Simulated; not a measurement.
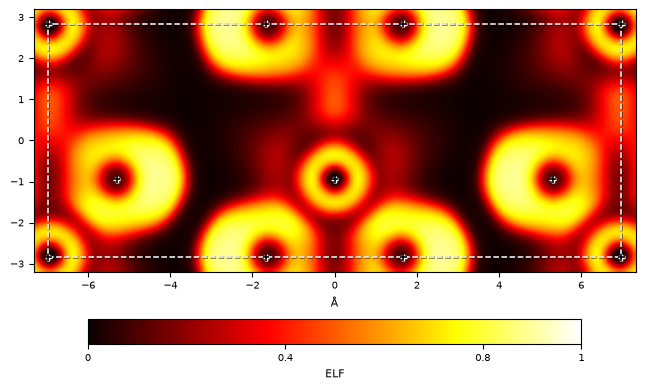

The ELF on a plane through atoms (crosses mark nuclei in the plane).

These are results of DFT PBEsol, scalar-relativistic, plane waves, PAW, not measurements.

Candidates:
A. MgF₂, a = 4.69 Å, b = 4.69 Å, c = 3.09 Å, α = 90.00°, β = 90.00°, γ = 90.00°. Space group P4₂/mnm; changed on purpose from its base cell (volume × 1.03, shape and atoms relaxed); computed pressure about −3 GPa in this cell.
B. Hf₃N₂, a = 3.19 Å, b = 3.19 Å, c = 23.12 Å, α = 90.00°, β = 90.00°, γ = 120.00°. Space group R-3m; a cell that goes back to a database of computed crystals (as listed there, or changed since), not necessarily the ambient phase.
C. WSe₂, a = 3.28 Å, b = 3.28 Å, c = 13.95 Å, α = 90.00°, β = 90.00°, γ = 120.00°. Space group P6₃/mmc; changed on purpose from its base cell (volume × 1.06, shape and atoms relaxed).

Q: Which candidate gave the map?

A: Candidate C: WSe₂ on the (110) plane of the conventional cell, which holds W and Se. W–Se (2.53 Å): the ELF is about 0.55 at the midpoint.

Time and hardware: 3 timed runs behind this (inputs of 5 to 6 atoms) needed 5.6 s to 8.6 min of wall time each, on 2 threads of Intel Xeon 6975P-C (Granite Rapids) or Intel Xeon at 2.5 GHz (Skylake/Cascade Lake). The hosts were shared, so the times are rough. The program was a development build.
